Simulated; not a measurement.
System: ZrS, space group Fm-3m (No. 225).

The given structure:
```xyz
2
Lattice="0.0000 2.5831 2.5831 2.5831 0.0000 2.5831 2.5831 2.5831 0.0000" Properties=species:S:1:pos:R:3 pbc="T T T"
Zr    0.0000    0.0000    0.0000
S     2.5831    2.5831    2.5831
```

Displacement pattern for amplitude 1 (x, y, z for each atom, in the order of the cell):
```json
{"atom": "Zr1", "x": "-0.20", "y": "-0.20", "z": "-0.20"}
{"atom": "S2", "x": "0.58", "y": "0.58", "z": "0.58"}
```

Calculation: a normal mode of the cell frozen into a crystal at growing amplitude, by plane-wave density functional theory with PAW datasets, free energies less that of the undisturbed cell, pressure positive in compression; scalar-relativistic. Level: PBEsol, no spin polarisation.

```csv
setting,value
wave cutoff,420 eV
k mesh,20×20×20
occupations,Gaussian
smearing width,0.15 eV
k shift,"(0, 0, 0) (mesh steps)"
start,relaxed
```

The points at mode amplitude −0.225, −0.075, 0.15 and 0.3 follow from computed ones by symmetry.

Predict the energy change, force along the mode and pressure against mode amplitude. The mode amplitude takes the values −0.3000, −0.2250, −0.1500, −0.0750, 0.0000, 0.0375, 0.0750, 0.1125, 0.1500, 0.1875, 0.2250, 0.2625, 0.3000 Å.

The energy rises on both sides of the starting structure, which is therefore the lowest of these points. The energy change is 566.7 meV/cell at mode amplitude −0.3000 Å and 566.7 meV/cell at 0.3000 Å; the lowest computed point is at mode amplitude 0.0000 Å (0.0 meV/cell), in a single well. The force along the mode falls from 4.00 eV/Å at mode amplitude −0.3000 Å to −4.00 eV/Å at 0.3000 Å, and changes sign near 0.000 Å. The pressure goes from 10.6 GPa at mode amplitude −0.3000 Å to 10.6 GPa at 0.3000 Å, not monotonically, with a low of 0.0 GPa at 0.0000 Å. The harmonic force constant k (E = k x²/2 near the start) is 10.7 eV/Å².

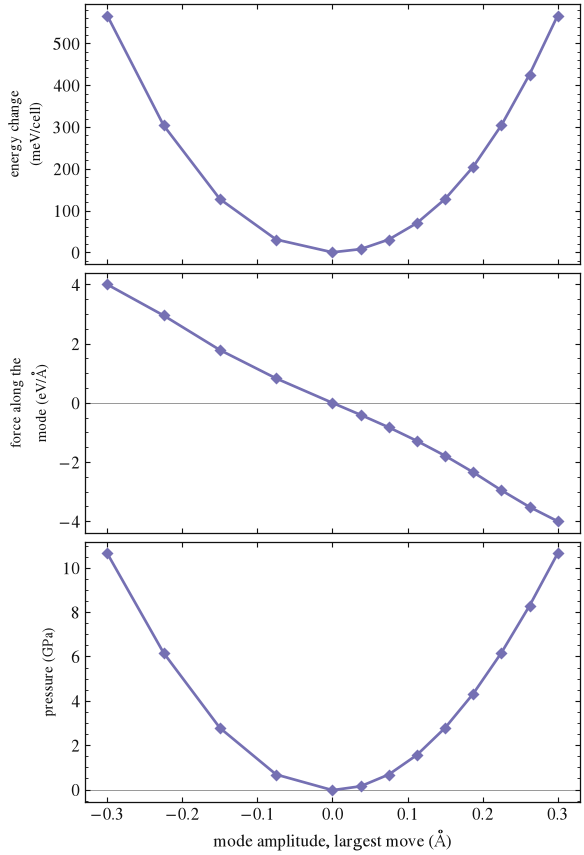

Timing: 9 of the runs behind this (PBEsol single point; inputs of 2 atoms) took 5.3 to 27 s of wall time each (median 23 s), on 1 to 2 threads of Intel Xeon 6975P-C (Granite Rapids) or Intel Xeon at 2.7 GHz. Launch command of the longest: `dft run input.yaml --threads 2 --pin off --max-ram 5120MiB --backend cpu --events-out ev --progress --plain --runs-dir out`. The hosts were shared with other jobs. The program was a development build.
